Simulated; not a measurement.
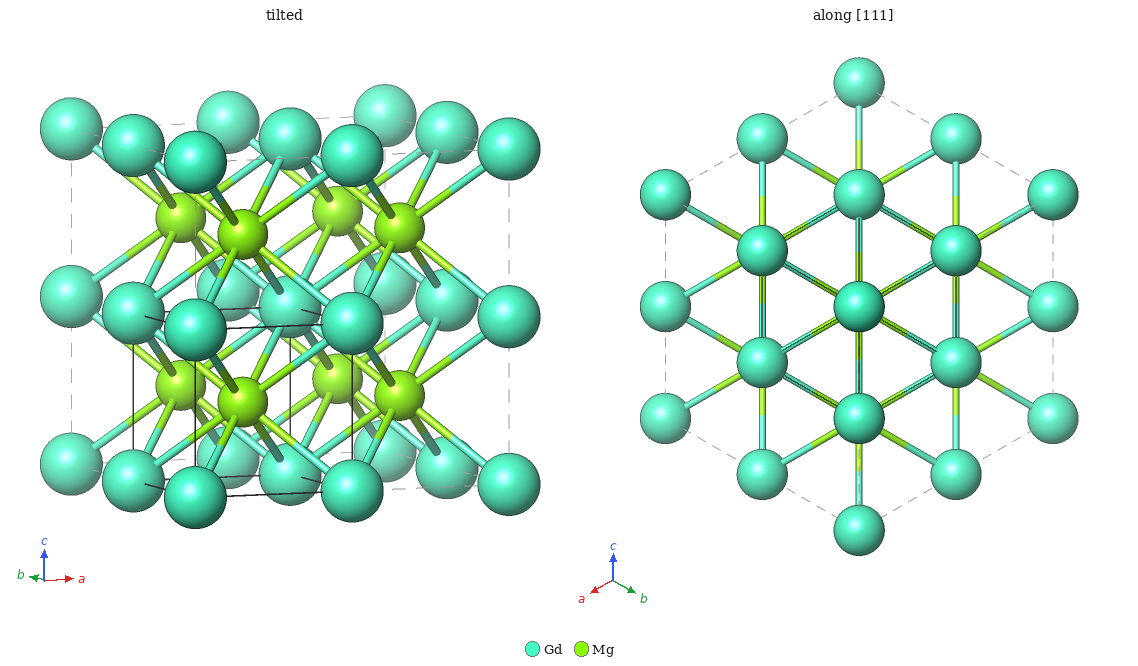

View slightly off an axis and along [111], drawn as a ball-and-stick model. The picture spans 2×2×2 cells, one conventional unit cell being drawn with solid lines. Cell: a = 3.899 Å, b = 3.899 Å, c = 3.899 Å, α = 90.00°, β = 90.00°, γ = 90.00°.

Composition: GdMg. The structure has Pm-3m (No. 221) symmetry and a primitive cubic lattice. The arrangement is known as caesium chloride (CsCl, B2) type. It has 2 atoms to the cell (1 Gd, 1 Mg). Around each Gd lie eight Mg in a cubic arrangement at about 3.4 Å. About every Mg there are eight Gd in a cubic arrangement at about 3.4 Å. The bonds build a three-dimensional framework.

Provenance: a structure as deposited in the Crystallography Open Database. The cell was then strained or its atoms displaced on purpose. The program was used for an electronic-structure calculation on it.

Run time: the run behind this (2 atoms in its input) took 4.5 s on one thread of Arm Neoverse V1, with a peak memory of 0.33 GiB. The host was shared, and the program was a development build.
